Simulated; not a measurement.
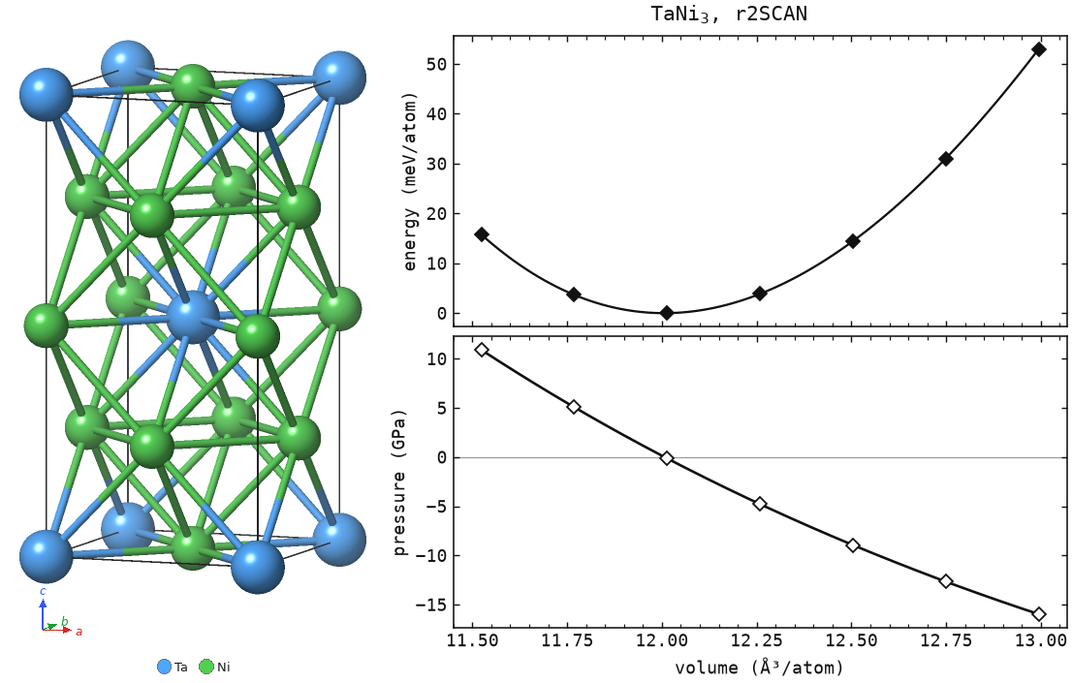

**Figure.** Energy and pressure against volume for TaNi₃, space group I4/mmm (No. 139). The conventional cell is drawn beside the plot.

A third-order Birch–Murnaghan fit gives V0 = 12.01 Å³/atom, B0 = 242 GPa and B′ = 4.5. The energy is 15.81 meV/atom at volume 11.52 Å³/atom and 53.00 meV/atom at 12.99 Å³/atom; the lowest computed point is at volume 12.01 Å³/atom (0.00 meV/atom). The pressure falls from 10.90 GPa at volume 11.52 Å³/atom to −15.98 GPa at 12.99 Å³/atom, and changes sign near 12.01 Å³/atom.

How it was computed, with an electronic-structure code: all-electron LAPW DFT, collinear spins; energies at scaled volumes of the given cell, shape and fractions fixed, counted from the fit's minimum, third-order Birch-Murnaghan fit. Level: r2SCAN, collinear spin.

- k mesh: 10×10×10
- occupations: Fermi–Dirac
- smearing width: 0.05 eV
- potentials: all electron LAPW, scalar relativistic
- program settings: basis error eV/atom 0.002

Starting cell:
```yaml
crystal:
  lattice:
    - [-1.81350, 1.81350, 3.72750]
    - [1.81350, -1.81350, 3.72750]
    - [1.81350, 1.81350, -3.72750]
  atoms:
    - { symbol: Ta, position: [0.00000, 0.00000, 0.00000] }
    - { symbol: Ni, position: [0.50000, 0.50000, 0.00000] }
    - { symbol: Ni, position: [0.25000, 0.75000, 0.50000] }
    - { symbol: Ni, position: [0.75000, 0.25000, 0.50000] }
```

Limits of the calculation: the program warns: seeded moment not kept; the atomic fractions, and in a volume scan the shape, are frozen while scaling, which makes layered, chain and framework solids too stiff.

Run time: the r2SCAN equation of state behind this (4 atoms in its input) took 13 min of wall time on 4 threads of Arm Neoverse V2. The host was shared, so the time is rough. The program was a development build.
